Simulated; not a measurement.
# Ti5Al4 (slab): what the fields show

Input file:

```
crystal:
  lattice:
    - [3.952951199, 0.0, 0.0]
    - [0.0, 4.038740475, 0.0]
    - [0.0, 0.0, 24.9294267985]
  atoms:
    - { symbol: Ti, position: [0.5, 0.0, 0.3409625126] }
    - { symbol: Al, position: [0.0, 0.5, 0.3409625126] }
    - { symbol: Ti, position: [0.0, 0.0, 0.4202453463] }
    - { symbol: Al, position: [0.5, 0.5, 0.4202453463] }
    - { symbol: Ti, position: [0.5, 0.0, 0.4989077285] }
    - { symbol: Al, position: [0.0, 0.5, 0.5005150153] }
    - { symbol: Ti, position: [0.0, 0.0, 0.5755352557] }
    - { symbol: Al, position: [0.5, 0.5, 0.5780257635] }
    - { symbol: Ti, position: [0.5, 0.5, 0.6911450912], spin: 2.0 }
basis:
  ecutwfc: 420
kpoints:
  mp_grid: { grid: [7, 7, 1] }
hamiltonian:
  xc: pbesol
scf:
  occupations: { method: gaussian, width: 0.1 }
output:
  forces: true
  eigenvalues: true
  populations: true
  write_density: true
  write_potential: true
  elf: true
  volumetric_format: npy
magnetization:
  spin_polarized: true
relax:
  adjacent_minimum: "off"
  f_tol: 0.03
  max_steps: 70
  constraints: [{ sites: [0, 1, 2, 3] }]
efield:
  axis: 3
  dipole_correction: true
  ramp_width: 0.04
```

Command:

```sh
dft run input.yaml --threads 1 --pin off --max-ram 2560MiB --backend cpu --events-out ev --progress --plain --runs-dir out
```

The fields are those of the relaxed geometry.

Spin-polarised.

These are results of an electronic-structure code, DFT PBEsol, scalar-relativistic, plane waves, PAW, not measurements.

In a PAW calculation such maps are meaningful between the atoms, not at the nuclei.

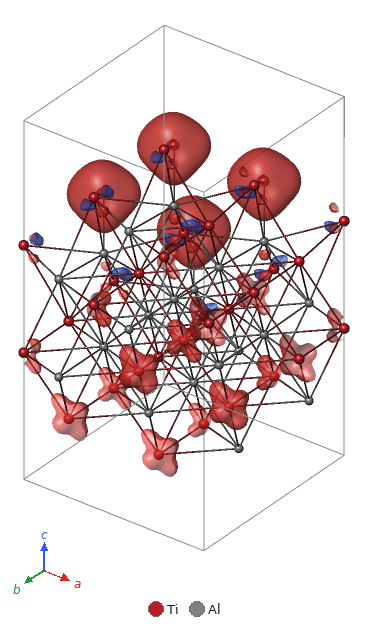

Figure 1. Isosurfaces of the spin density (up minus down) at +0.05 (red) and −0.05 e/Å³ (blue), seen at an oblique angle. Sticks mark near contacts.

Describe the spin distribution.

Answer. The largest spin moments sit on Ti: +1.3 μB in one cell of 9 atoms: with much of the spin spread outside that site. The cell of the calculation (9 atoms) carries 2.6 μB of net spin moment.

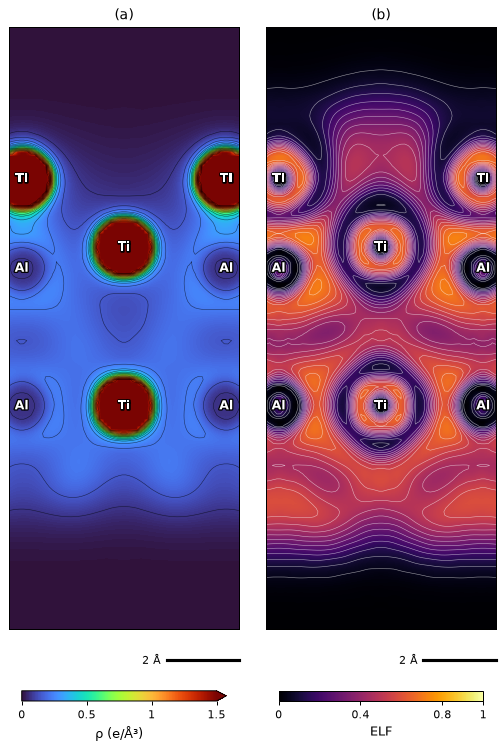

Figure 2. (a) valence electron density; (b) ELF on the (11̄0) plane of the calculation cell, a cut from vacuum to vacuum.

What does the map show?

Answer. Atoms in the plane: Ti and Al. Ti–Al (2.47 Å): ρ at the midpoint is about 0.34 e/Å³; the ELF is about 0.45 at the midpoint. Ti–Al (2.83 Å): the density is about 0.2 e/Å³ at the midpoint; the ELF is about 0.35 at the midpoint. The density dies away to nearly zero in the vacuum. The features right at Ti lie inside the PAW spheres, where the map follows smoothed inner orbitals and isn't to be read closely.

Metal or insulator at this level of theory?

Answer. It is metallic or semimetallic at this level of theory: no gap opens.

The PBEsol relaxation behind this (9 atoms in its input) needed 6.1 min (wall time) on one thread of Intel Xeon 6975P-C (Granite Rapids), with a peak memory of 0.91 GiB. The host was shared, so the time is rough. The program was a development build.
